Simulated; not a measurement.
# Run report: ZnCu, band-structure calculation

The run: band-structure calculation of ZnCu (2 atoms in the cell). Method and program: DFT, PBEsol, PAW with the program's default frozen-core files, scalar-relativistic, no spin polarisation.

The structure derives from an entry of the Crystallography Open Database. It belongs to a series of runs on one base structure; here: functional pbesol, PAW files.

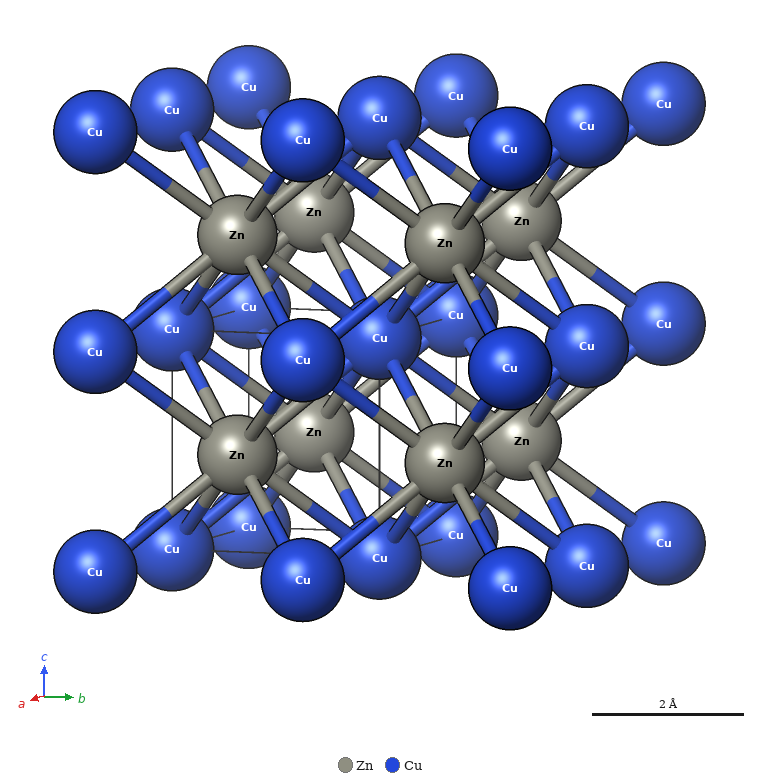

**Figure 1.** The structure as given in the input (ball-and-stick view of the cell of the calculation, repeated 2 × 2 × 2, seen slightly off an axis). An atom can appear more than once, as a periodic image.

Key numbers

```tsv
quantity	value
outcome	converged
space group (tolerance 0.01 Å)	Pm-3m (221)
electrons treated	31
free energy	−9869.8736 eV
Fermi energy	14.336 eV
pressure	−4.74 GPa
field gradient V_zz (10²¹ V/m²)	zero at all sites
electronic character	metal
largest force (length of the vector)	under 0.001 eV/Å
hardware	1 thread of AMD EPYC (Zen 5), 32 GiB of memory available, shared host
wall time	2.7 s
peak memory	0.45 GiB
```

Input
```yaml
crystal:
  lattice:
    - [2.945, 0.0, 0.0]
    - [0.0, 2.945, 0.0]
    - [0.0, 0.0, 2.945]
  atoms:
    - { symbol: Zn, position: [0.5, 0.5, 0.5] }
    - { symbol: Cu, position: [0.0, 0.0, 0.0] }
kpoints:
  mp_grid: { grid: [14, 14, 14] }
  band_path:
    path:
      - [0.0, 0.0, 0.0]
      - [0.0, 0.5, 0.0]
      - [0.5, 0.5, 0.0]
      - [0.0, 0.0, 0.0]
      - [0.5, 0.5, 0.5]
      - [0.0, 0.5, 0.0]
      - [0.5, 0.5, 0.5]
      - [0.5, 0.5, 0.0]
    npoints: 5
scf:
  occupations: { method: fermi_dirac, width: 0.05 }
hamiltonian:
  xc: pbesol
  pseudopotentials: { kind: paw }
output:
  forces: true
  stress: true
  eigenvalues: true
  efg: { contact_densities: true }
  write_density: true
  write_potential: true
  elf: true
  volumetric_format: npy
```

Command:
```bash
dft run input.yaml --threads 1 --pin off --max-ram 2048MiB --backend cpu --events-out ev --progress --plain --runs-dir out
```

The program's output
```
Engine: dft, x86_64-unknown-linux-gnu
Pseudopotentials: kind: paw
Pseudopotential: Zn, paw, valence charge 12, recommended cutoff 420 eV (normal), Zn.paw
Pseudopotential: Cu, paw, valence charge 19, recommended cutoff 420 eV (normal), Cu.paw
Functional definition: PBEsol
  exchange = pbesol_x
  correlation = pbesol_c
Crystal: 2 atoms, lattice volume = 25.542 Å³
Basis set: ecut = 420 eV, 485 PW (Γ), exchange–correlation on 40×40×40 points (8 copies of the dense FFT grid, shifted against one another)
Bands: 20, of which v1, the nominal top of the filled ones, is band 16 counted from 1 (15 counted from 0)
Symmetry: 48 space group operations
Space group: Pm-3m (ITA 221), of the structure as read, at distance tolerance 2.9e-5 Å
k-points: 120 of 2744
Non-local potential: Zn, projectors of the file, l = 0: 2, l = 1: 2, l = 2: 3, l = 3: 1
Non-local potential: Cu, projectors of the file, l = 0: 3, l = 1: 2, l = 2: 3, l = 3: 1
PAW form: soft (Blöchl's): semilocal exchange-correlation on the pseudo side does not see the compensation charge
PAW frozen core: Zn, regenerated for the run's functional, and the local potential with it (the file was generated under x = pbe(κ = 0.804, μ = 0.2195149727645171), c = pbe(β = 0.06672455060314922))
PAW frozen core: Cu, regenerated for the run's functional, and the local potential with it (the file was generated under x = pbe(κ = 0.804, μ = 0.2195149727645171), c = pbe(β = 0.06672455060314922))
PAW one-centre angular grid: Zn, 590 points (default); XC on 64 Gauss nodes
PAW one-centre angular grid: Cu, 590 points (default); XC on 64 Gauss nodes
Initial density: superposition of atomic densities (neutral atoms: chi_scale 0, normalization atom), corrected by the library's trained network
Initial wavefunctions: pseudopotential atomic-orbital guess
Functional: x = pbesol(κ = 0.804, μ = 0.12345679012345678), c = pbesol(β = 0.046)
SCF iter   1: F=—  HF=-9869.878976 eV  |F-HF|=—  |Δ(HF+E_count)|=         —  Δρ=1.37e-2  dr2=2.58e-2  ethr=1.77e-3  ⟨swp⟩=5.6  Hψ=10320  notcnv=0
preconditioner: auto → none  [metal: Δε(μ)=0.129 eV  Ē_g=12.658 eV  σ=0.050 eV  W_gap=0.48  n_scr=6 (ndim 8)  ℏωp=35.2 eV  f_vac=0.000  D(μ)=0.33/eV (n_scr^D=0)  sad-step TF]
SCF iter   2: F=—  HF=-9869.873967 eV  |F-HF|=—  |Δ(HF+E_count)|=   5.01e-3  Δρ=2.87e-3  dr2=1.37e-3  ethr=8.32e-5  ⟨swp⟩=2.0  Hψ=4598  notcnv=0  defer=35
SCF iter   3: F=—  HF=-9869.873660 eV  |F-HF|=—  |Δ(HF+E_count)|=   3.07e-4  Δρ=9.79e-4  dr2=1.38e-4  ethr=4.41e-6  ⟨swp⟩=1.2  Hψ=2484  notcnv=0  defer=35
SCF iter   4: F=—  HF=-9869.873613 eV  |F-HF|=—  |Δ(HF+E_count)|=   4.68e-5  Δρ=2.19e-4  dr2=6.63e-6  ethr=4.44e-7  ⟨swp⟩=2.1  Hψ=3615  notcnv=0  defer=35
SCF iter   5: F=—  HF=-9869.873611 eV  |F-HF|=—  |Δ(HF+E_count)|=   1.96e-6  Δρ=4.66e-5  dr2=2.37e-7  ethr=2.14e-8  ⟨swp⟩=2.0  Hψ=3743  notcnv=0  defer=35
SCF iter   6: F=-9869.873611 eV  HF=-9869.873611 eV  |F-HF|=1.29e-9  |Δ(HF+E_count)|=   2.44e-7  Δρ=4.20e-6  dr2=1.62e-9  ethr=3.23e-10  ⟨swp⟩=9.5  Hψ=17025  notcnv=0
SCF 1 converged in 6 iterations: F = -9869.873611 eV  dr2 = 1.62e-9
  greatest PAW one-centre occupation: 1.000 electrons in one spin orbital (limit 2), on the Cu atom at site 1 (counted from 0), in its partial waves of l = 0
NSCF: frozen V_eff on 36 k-points
SCF converged after 6 iterations
Free energy (F): -9869.873611 eV
Harris-Foulkes:  -9869.873611 eV  (|F-HF|=1.29e-9)
Internal energy: -9869.870734 eV  (E = F + TS)
E sigma→0 (E₀):  -9869.872173 eV
Entropy (-TS):   -0.002877 eV (-1.438 meV/atom)
Fermi energy:    14.335906 eV
--- Per-component energies (eV) ---
  E_band       = -321.548490
  E_kinetic    = 431.896741
  E_local      = -5792.333745  (includes V_loc(G=0)·N_el)
  E_nonlocal   = 1004.335939
  E_hartree    = 2522.978521
  E_xc         = -225.696852
  E_vxc        = -169.173092  (∫ρ·V_xc dr)
  E_paw        = -3415.107139  (= ΣΔE_a)
  E_vpaw       = -842.231340  (= ΣTr[D̂ρ^β])
  E_aug_tail   = -0.000046  (compensation charges beyond the density's cutoff)
  E_ewald      = -4396.947710
  E_core_change = 1.003557  (= ΣΔE_core)
  E_smearing   = -0.002877  (= −TS)
  E_closure    = 0.000000  (closes the sum)
  Σ components = -9869.873611   (vs F -9869.873611, Δ=0.00e0)
--- Forces (eV/Å), atoms counted from 1 ---
  atom   1  Zn     0.00000000    -0.00000000     0.00000000
  atom   2  Cu    -0.00000000    -0.00000000    -0.00000000
  max |Σ_I F_I| component: 3.55e-29 eV/Å
--- Stress (GPa, compression-positive) ---
       -4.743951      -0.000000       0.000000
       -0.000000      -4.743951      -0.000000
        0.000000       0.000000      -4.743951
  P = ⅓ Tr σ = -4.7440 GPa (-47.440 kbar)
--- PAW observables at the nuclei: V_zz in 10²¹ V/m², potentials from the cell's mean, atoms counted from 1 ---
  atom   1  Zn V_zz =    +0.000000   η = 0.0000   by run symmetry: forbidden
            electrostatic potential = -3948.689321 V   contact ρ = 166276.797731 e/Å³
  atom   2  Cu V_zz =    -0.000000   η = 0.0000   by run symmetry: forbidden
            electrostatic potential = -3760.467303 V   contact ρ = 147253.933513 e/Å³
--- Band table (eV; the first three rows and the last of 120) ---
  k-point 0: bands = ["-98.3413", "-55.8621", "-55.8621", "-55.8621", "3.9394", "6.5321", "6.5321", "7.2335", "7.2335", "7.2335", "10.7811", "10.7811", "11.6330", "11.6330", "11.6330", "20.4778", "20.4778", "20.4778", "25.5671", "25.5671"]
  k-point 1: bands = ["-98.3412", "-55.8626", "-55.8620", "-55.8620", "4.0319", "6.5431", "6.5521", "7.2253", "7.2253", "7.2378", "10.7753", "10.7897", "11.6010", "11.6010", "11.6292", "19.6044", "20.6196", "20.6196", "25.6153", "26.0090"]
  k-point 2: bands = ["-98.3412", "-55.8640", "-55.8619", "-55.8619", "4.3064", "6.5741", "6.6103", "7.2023", "7.2023", "7.2496", "10.7587", "10.8084", "11.5139", "11.5139", "11.6185", "17.8969", "21.0348", "21.0348", "25.7594", "26.2749"]
  k-point 119: bands = ["-98.3397", "-55.8704", "-55.8704", "-55.8704", "6.6449", "6.6449", "6.6449", "7.5412", "7.5412", "10.0420", "10.0420", "10.0420", "11.8967", "11.8967", "18.1457", "18.6258", "18.6258", "18.6258", "18.8474", "18.8474"]
```

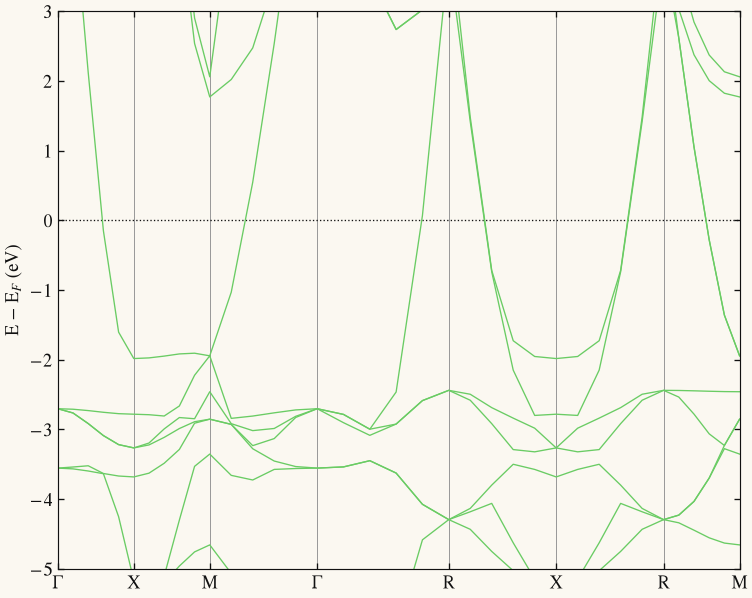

**Figure 2.** Band structure along Γ–X–M–Γ–R–X–R–M, with energies from the Fermi level. Bands cross the Fermi level: a metal at this level of theory.

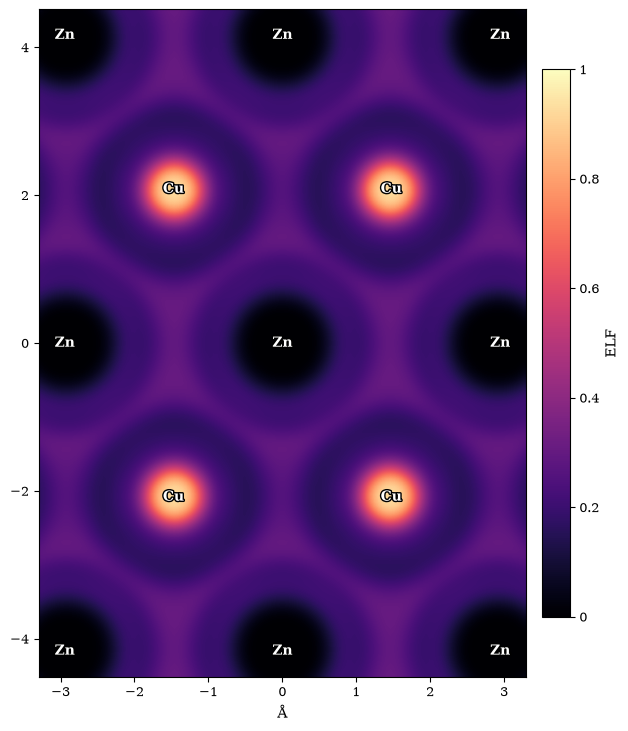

**Figure 3.** ELF on the (011) plane of the conventional cell. Atoms in the plane: Zn and Cu. Zn–Cu (2.55 Å): the ELF is about 0.25 at the midpoint; no shared electron pair. The strong features right at Cu lie inside the PAW spheres (semicore, d or f shells) and say nothing about bonding. The fields are those of the smooth PAW valence density.
